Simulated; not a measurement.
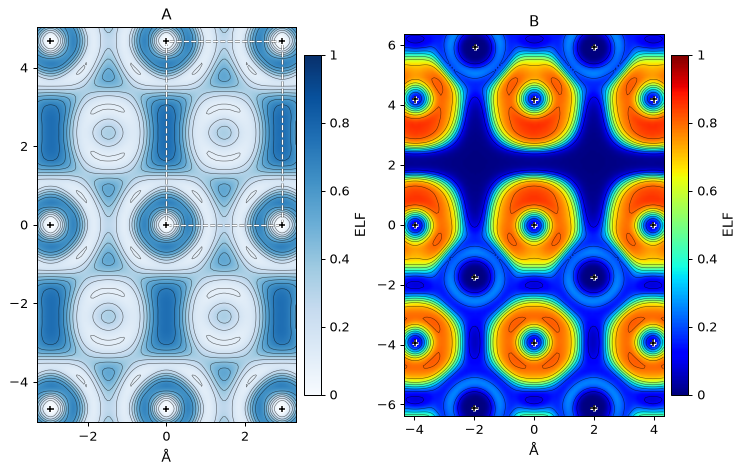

The ELF of 2 systems, each on a plane through atoms (crosses mark nuclei in the plane).

Level of theory: DFT r2SCAN, scalar-relativistic, plane waves, PAW.

System 1: Ti, the (100) plane of the conventional cell. Space group P6₃/mmc; computed pressure about −2 GPa in this cell; computed without spin polarisation.

```
Ti
1.0
     2.95000    0.00000    0.00000
    -1.47500    2.55477    0.00000
     0.00000    0.00000    4.68600
Ti
2
Direct
  0.33333 0.66667 0.25000
  0.66667 0.33333 0.75000
```

System 2: In₂Se₃, the (101) plane of the standardised cell. Space group P-1; a cell that goes back to a database of computed crystals (as listed there, or changed since), not necessarily the ambient phase.

```yaml
crystal:
  lattice:
    - [-5.95794, -3.44225, 0.00164]
    - [1.98773, -3.44157, 0.00062]
    - [0.01517, 0.02580, 9.86689]
  atoms:
    - { symbol: In, position: [0.66679, 0.99907, 0.81061] }
    - { symbol: In, position: [0.16679, 0.49907, 0.81061] }
    - { symbol: In, position: [0.83414, 0.50000, 0.18939] }
    - { symbol: In, position: [0.33414, 0.00000, 0.18939] }
    - { symbol: Se, position: [0.50047, 0.49953, 0.00000] }
    - { symbol: Se, position: [0.00047, 0.99953, 0.00000] }
    - { symbol: Se, position: [0.66801, 0.00049, 0.32366] }
    - { symbol: Se, position: [0.16801, 0.50049, 0.32366] }
    - { symbol: Se, position: [0.83293, 0.49858, 0.67634] }
    - { symbol: Se, position: [0.33293, 0.99858, 0.67634] }
```

> Match each panel to its system.

Panel A is system 1, Ti: the plane holds Ti. Ti–Ti (2.95 Å): the ELF is about 0.25 at the midpoint; no shared electron pair shows on this line. Panel B is system 2, In₂Se₃: the plane holds In and Se. In–Se (2.65 Å): the ELF is about 0.55 at the midpoint.

Wall time of the runs: r2SCAN single point (2 atoms), 31 s on one thread of Intel Xeon at 2.5 GHz (Skylake/Cascade Lake); r2SCAN cell relaxation (5 atoms), 2.9 min on one thread of AMD EPYC 9R45 (Zen 5). Launch command: `dft run input.yaml --threads 1 --pin off --max-ram 2560MiB --backend cpu --events-out ev --progress --plain --runs-dir out`. This isn't a like-for-like benchmark. The hosts were shared, and the program was a development build.
